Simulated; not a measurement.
```yaml
crystal:
  lattice:
    - [2.56301, 0.00000, 0.00000]
    - [0.00000, 7.04785, 0.00000]
    - [0.00000, 0.00000, 2.46756]
  atoms:
    - { symbol: Cu, position: [0.00000, 0.86615, 0.75000] }
    - { symbol: Cu, position: [0.50000, 0.36615, 0.75000] }
    - { symbol: Cu, position: [0.00000, 0.13385, 0.25000] }
    - { symbol: Cu, position: [0.50000, 0.63385, 0.25000] }
```

Space group Cmcm; a point of a scan over the structure, not its minimum; a structure from a database of computed crystals, not necessarily the ambient phase; changed on purpose from its base cell (normal strain along x +0.0550, normal strain along y -0.1100); not relaxed (largest force 0.8 eV/Å); computed pressure about 17 GPa in this cell; computed without spin polarisation; PAW files of the earlier set (soft_1).

Method: DFT PBEsol, scalar-relativistic, plane waves, PAW.

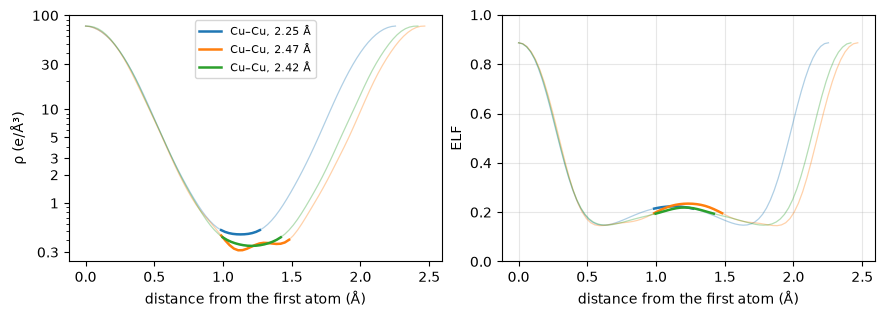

Cu. Valence electron density and ELF along straight lines between neighbouring atoms. Thin, pale parts lie inside the atomic spheres.

The density is the valence pseudo-density of a PAW calculation; it isn't the true density close to the nuclei.

Compare the contacts.

Cu–Cu (2.25 Å): ρ at the midpoint is about 0.46 e/Å³; the ELF is about 0.20 at the midpoint: no localised pair shows between them.
Cu–Cu (2.47 Å): ρ at the midpoint is about 0.36 e/Å³; the ELF is about 0.25 at the midpoint: no localised pair shows between them.
Cu–Cu (2.42 Å): ρ at the midpoint is about 0.35 e/Å³; the ELF is about 0.20 at the midpoint: no shared electron pair shows on this line.

Run time: the PBEsol single point behind this (2 atoms in its input) took 52 s of wall time on 2 threads of Arm Neoverse N1, with a peak memory of 0.79 GiB. Command: `dft run input.yaml --threads 2 --pin off --max-ram 4096MiB --backend cpu --events-out ev --progress --plain --runs-dir out`. The host was shared, and the program was a development build.
